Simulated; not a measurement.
Here is a crystal structure:

```
CELL_PARAMETERS angstrom
3.88110 0.00000 0.00000
-1.94055 3.36113 0.00000
0.00000 0.00000 25.39573
ATOMIC_POSITIONS crystal
P 0.33333 0.66667 0.29497
Ga 0.66667 0.33333 0.32569
P 0.66667 0.33333 0.42382
Ga 0.33333 0.66667 0.45330
P 0.33333 0.66667 0.55024
Ga 0.66667 0.33333 0.57961
P 0.66667 0.33333 0.67826
Ga 0.33333 0.66667 0.70503
```

**Give a crystallographic description of this input.**

Chemical formula GaP. With Z = 4, the cell contains 4 Ga, 4 P. Counting atoms within bonding range gives coordination numbers of Ga 3 to 4 (mean 3.8) and P 3 to 4 (mean 3.8). The contacts within bonding distance build GaP layers parallel to (001).

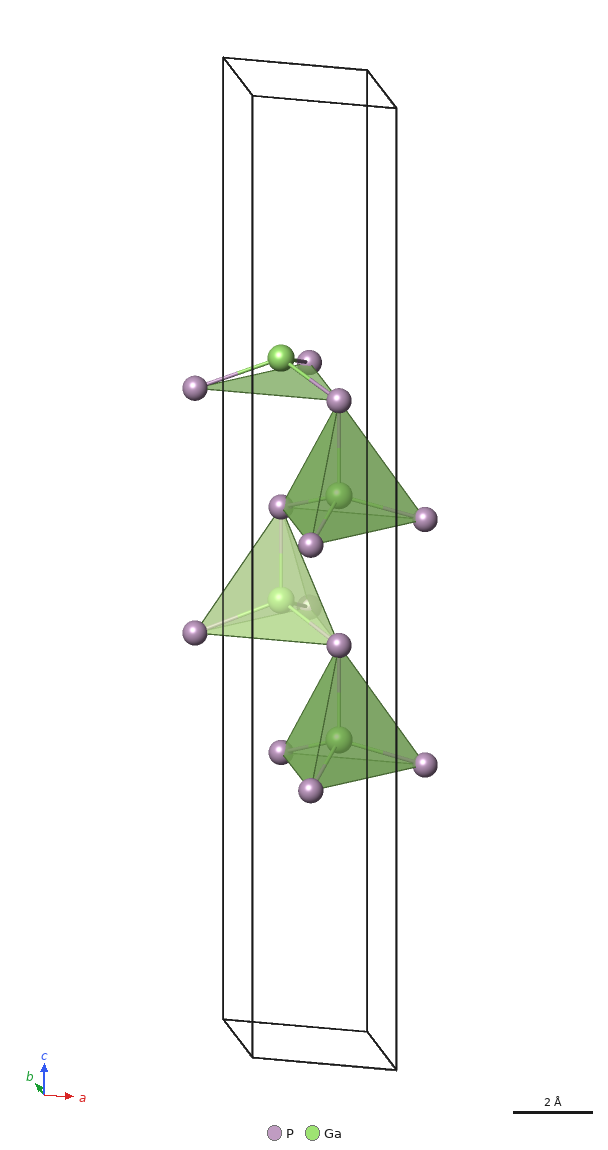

Drawn in the polyhedral manner and seen slightly off an axis. The edges of the simulation cell are marked. Some neighbours outside the box are added. Colours: gallium green, phosphorus pink.

It goes back to a structure based on an entry of the Materials Project, from which, or from its relaxed cell, a slab was cut. The atoms were relaxed in a fixed cell with the program, DFT PBE, scalar-relativistic, plane waves, PAW.

Time and hardware: the PBE relaxation behind this (8 atoms in its input) took 3.4 min of wall time on one thread of AMD EPYC (Zen 3), with a peak memory of 0.56 GiB. Launch command: `dft run input.yaml --threads 1 --pin off --max-ram 2560MiB --backend cpu --events-out ev --progress --plain --runs-dir out`. The host was shared with other jobs. The program was a development build.
